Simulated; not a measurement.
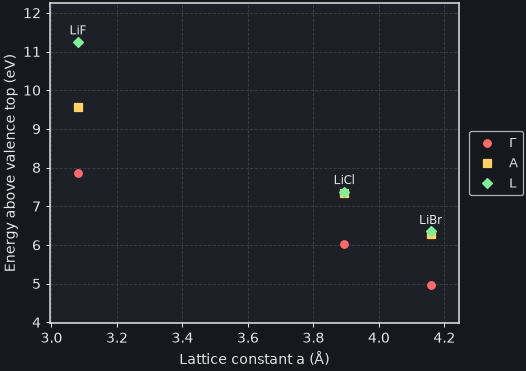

Lowest conduction level at each named k point, counted from the valence-band top at Γ, for three wurtzite crystals against the lattice constant, each in a cell relaxed with r2SCAN. All by the program with PBE, without spin-orbit coupling, no moments; potentials: built-in PAW set.

How does the value at Γ change from F to Br?

LiF 7.85, LiCl 6.02 and LiBr 4.97 eV: it falls at each step to the heavier element.

With the valence top at Γ, which of these have their lowest conduction level there too?

LiF, LiCl and LiBr (direct among these points).

| compound | a (Å) | k mesh | Γ (eV) | A (eV) | L (eV) |
| --- | --- | --- | --- | --- | --- |
| LiF | 3.081 | 12×12×6 | 7.85 | 9.57 | 11.25 |
| LiCl | 3.894 | 12×12×4 | 6.02 | 7.33 | 7.38 |
| LiBr | 4.158 | 12×12×4 | 4.97 | 6.29 | 6.35 |

LDA, GGA and most meta-GGA functionals understate gaps. The usual form of LiF is rocksalt. The usual form of LiCl is rocksalt. LiBr: spin-orbit coupling is left out, which matters for Br. The usual form of LiBr is rocksalt.

Time and hardware: 3 timed runs behind this (PBE single point; inputs of 4 atoms) took 4.5 to 16 s of wall time each, on 2 to 4 threads of AMD EPYC (Zen 3), where recorded. Some hosts were shared, and the program was a development build.
